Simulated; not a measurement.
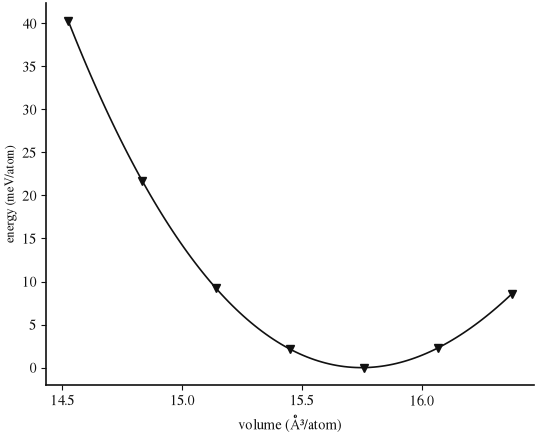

The figure shows the energy against volume for TiGa, space group P4/mmm (No. 123).

Starting cell:
```
CELL_PARAMETERS angstrom
2.79596 0.00000 0.00000
0.00000 2.79596 0.00000
0.00000 0.00000 3.95289
ATOMIC_POSITIONS crystal
Ga 0.00000 0.00000 0.00000
Ti 0.50000 0.50000 0.50000
```

Method: all-electron LAPW DFT, no spin polarisation; energies at scaled volumes of the given cell, shape and fractions fixed, counted from the fit's minimum, third-order Birch-Murnaghan fit. Level: PBE.

| setting | value |
| --- | --- |
| k mesh | 9×9×7 |
| occupations | Fermi–Dirac |
| smearing width | 0.05 eV |
| potentials | all electron LAPW, scalar relativistic |
| program settings | basis error eV/atom 0.0005 |

From this curve and the settings, what does the calculation give for the pressure at the same points?

The pressure falls from 11.32 GPa at volume 14.52 Å³/atom to −4.22 GPa at 16.38 Å³/atom, and changes sign near 15.75 Å³/atom.

```tsv
volume (Å³/atom)	pressure (GPa)
14.52	11.32
14.83	8.01
15.14	5.03
15.45	2.34
15.76	-0.09
16.07	-2.27
16.38	-4.22
```

Keep in mind: shape and atomic fractions are frozen while scaling, which makes layered, chain and framework solids too stiff.

The PBE equation of state behind this (2 atoms in its input) took 82 s of wall time on one thread of Arm Neoverse V1. The host was shared, so the time is rough. The program was a development build.
